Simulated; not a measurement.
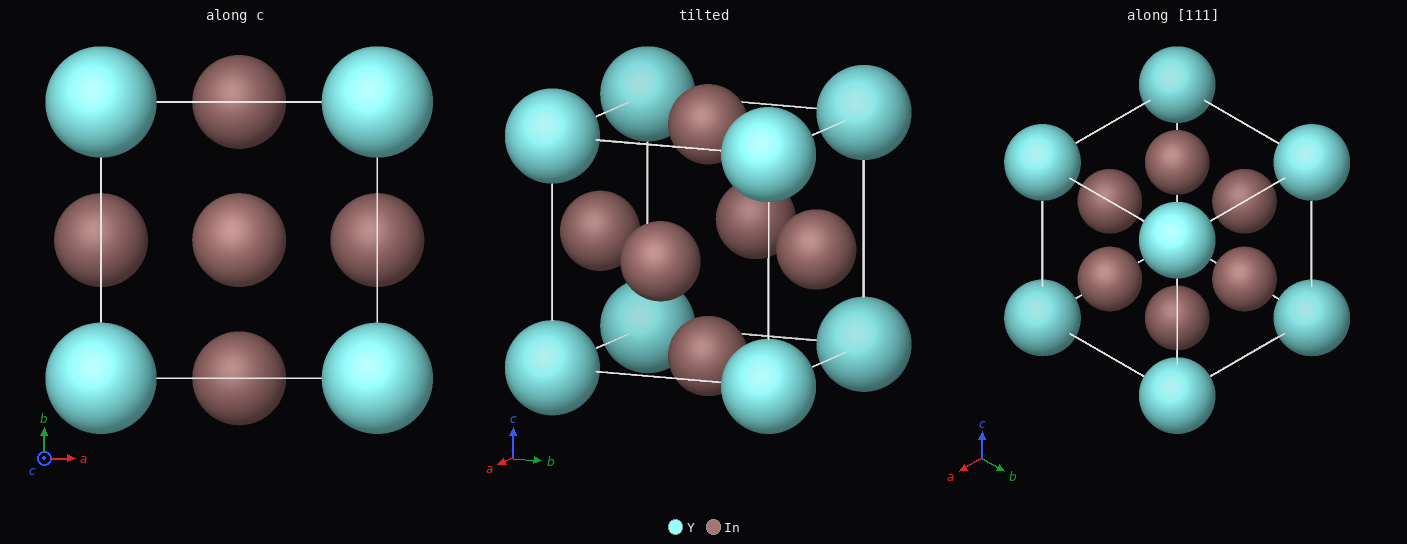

A spheres-only rendering, viewed along the c axis, slightly off an axis and along [111]. One conventional unit cell is framed, with atoms on its boundary repeated.

**Read off the composition.**

YIn₃. The cell holds 1 Y, 3 In, counting shared atoms by their share.

**Identify the Bravais lattice.**

Primitive cubic.

**Which of the 230 space groups is it?**

Pm-3m (No. 221), with Y on 1a and In on 3c.

The model was built from a structure as deposited in the Crystallography Open Database. Earlier steps of the study, as a rule a relaxation of our own, may have changed the cell and positions, so they can lie some per cent off the listed ones. A calculation with the program used it as input.

Time and hardware: a run of the PBEsol single point behind this took 75 s on one thread of Intel Xeon Platinum 8259CL (Skylake/Cascade Lake). Shared host; development build.
